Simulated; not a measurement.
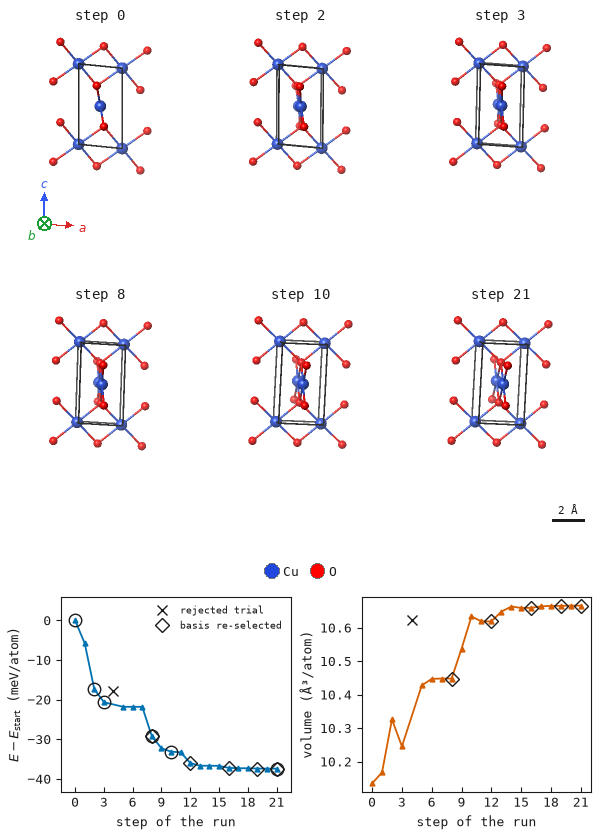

Frames of a relaxation of a crystal of CuO (set up in C2/c), marked on the history of the run. Style: ball-and-stick. Shown: the cell of the calculation, along the b axis.

The run lets cell and atoms move.

Level of theory: Kohn-Sham DFT of a periodic cell, PBEsol, built-in PAW.

Input
```yaml
crystal:
  lattice:
    - [2.34185, -1.7113, 0.0]
    - [2.34185, 1.7113, 0.0]
    - [-0.8500274268, 0.0, 5.0578693947]
  atoms:
    - { symbol: Cu, position: [0.5, 0.0, 0.5] }
    - { symbol: Cu, position: [0.0, 0.5, 0.0] }
    - { symbol: O, position: [0.4184, 0.5816, 0.75] }
    - { symbol: O, position: [0.5816, 0.4184, 0.25] }
hamiltonian:
  xc: pbesol
  pseudopotentials: { kind: paw }
kpoints:
  mp_grid: { grid: [10, 10, 5] }
scf:
  occupations: { method: fermi_dirac, width: 0.05 }
output:
  forces: true
  stress: true
relax:
  f_tol: 0.01
  max_steps: 40
  cell: { stress_tol: 0.05 }
```

Command:
```bash
dft run input.yaml --threads 2 --pin off --max-ram 5120MiB --backend cpu --events-out ev --progress --plain --runs-dir out
```

What happens along the run?

Answer. The largest moves relative to the cell, 0.33 Å, are those of O atoms. Cu stays in place. Cell: a = b 2.900 → 2.895 Å (−0.2 %), c 5.129 → 5.090 Å (−0.8 %), α 97.7° → 90.0°, β 97.7° → 90.0°, γ 72.3° → 89.8°. Volume +5.2 %. Near-neighbour distances that change, for instance: Cu–O 1.961 → 1.927 Å. Among the angles between lasting bonds that change: Cu–O–Cu 145.8° → 116.0°, Cu–O–Cu 104.0° → 115.7°, Cu–O–Cu 108.8° → 115.9°. The space group (tolerance 0.01 Å) goes from C2/c (No. 15) to Cccm (No. 66). The energy falls by 37.4 meV per atom in 15 accepted moves (21 points after the start). Largest force component: 0.36 eV/Å at the start, under 0.0001 eV/Å at the end. Pressure: −2.72 GPa at the start and 0.00 GPa at the end. The line search rejected the trial step at point 4 of the run, counted from 0. At 5 points the geometry stayed and the basis and grid were re-selected for the new cell (energy shift of 7.4 meV per atom at most each time). Energy changes below include the shifts from bases selected anew. From step 0 to 2: O atoms move most (0.12 Å), volume +1.9 %, energy −17.4 meV per atom. From step 2 to 3: O atoms move most (0.07 Å), volume −0.8 %, energy −3.3 meV per atom. From step 3 to 8: O atoms move most (0.04 Å), volume +2.0 %, energy −8.6 meV per atom. From step 8 to 10: O atoms move most (0.07 Å), volume +1.8 %, energy −3.9 meV per atom. From step 10 to 21: volume +0.3 %, energy −4.3 meV per atom.

The PBEsol cell relaxation behind this (4 atoms in its input) took 28 s of wall time on 2 threads of AMD EPYC 9R45 (Zen 5), with a peak memory of 0.51 GiB. The host was shared, so the time is rough. The program was a development build.
